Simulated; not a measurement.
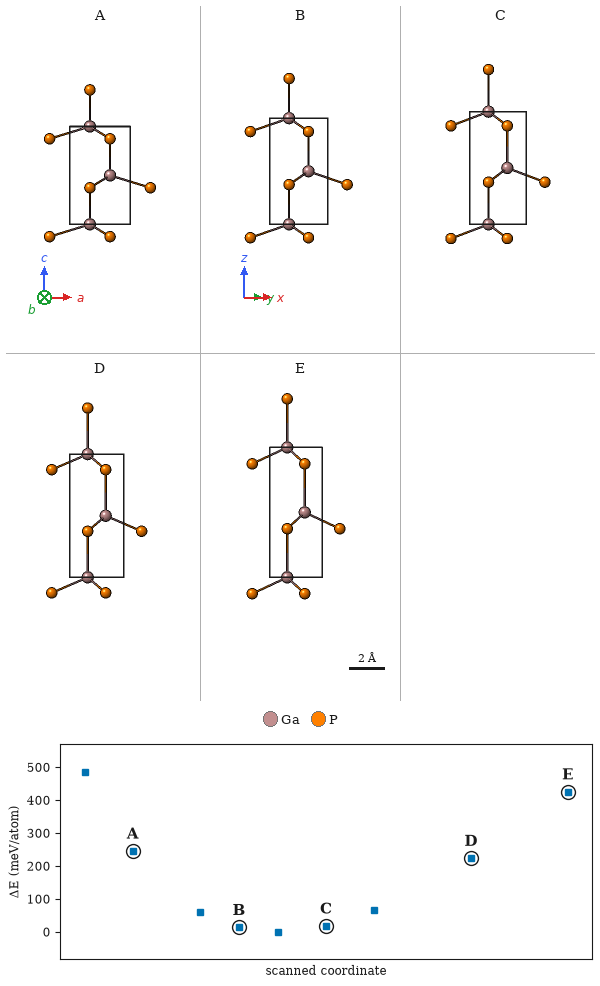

Frames of a one-coordinate scan of a crystal of GaP (P6_3mc). x, y and z are the Cartesian axes of the input. Style: ball-and-stick. Shown: the cell of the calculation, along the b axis.

Computed with DFT PBEsol, scalar-relativistic, plane waves, PAW. Settings: plane-wave cutoff 420 eV; k-point mesh 12 × 12 × 6; occupations gaussian; smearing width 0.05 eV; no spin polarisation. Energies (free energies at the smearing named) are counted from the cell as listed in its source, which wasn't relaxed.

> What is being scanned?

The ratio of the cell's length along z to its lengths across, counted as 1 for the reference, is changed at fixed volume (a c/a path), with the atoms kept at their fractional coordinates. In the frames the relative ratio is 0.85 (A), 0.96 (B), 1.05 (C), 1.20 (D), 1.30 (E). Of the computed points the lowest is at the relative ratio 1.00, 0 meV/atom. The end points stand at 487 meV/atom (0.80) and 426 meV/atom (1.30). The distortion keeps the space group P6_3mc. At the relative ratio 1.30 the cell of the drawing goes a 3.842 → 3.520 Å, b 3.842 → 3.520 Å, c 6.333 → 7.543 Å. The band gap on the mesh, 1.27 eV in the reference, closes at 0.80, 0.85, 1.20, 1.30.

Run times: 9 of the runs behind this (PBEsol single point; inputs of 4 atoms) took 16 to 22 s of wall time each (median 20 s), on one thread of Intel Xeon at 2.7 GHz. Launch command: `dft run input.yaml --threads 1 --pin off --max-ram 2560MiB --backend cpu --events-out ev --progress --plain --runs-dir out`. The hosts were shared, and the program was a development build.
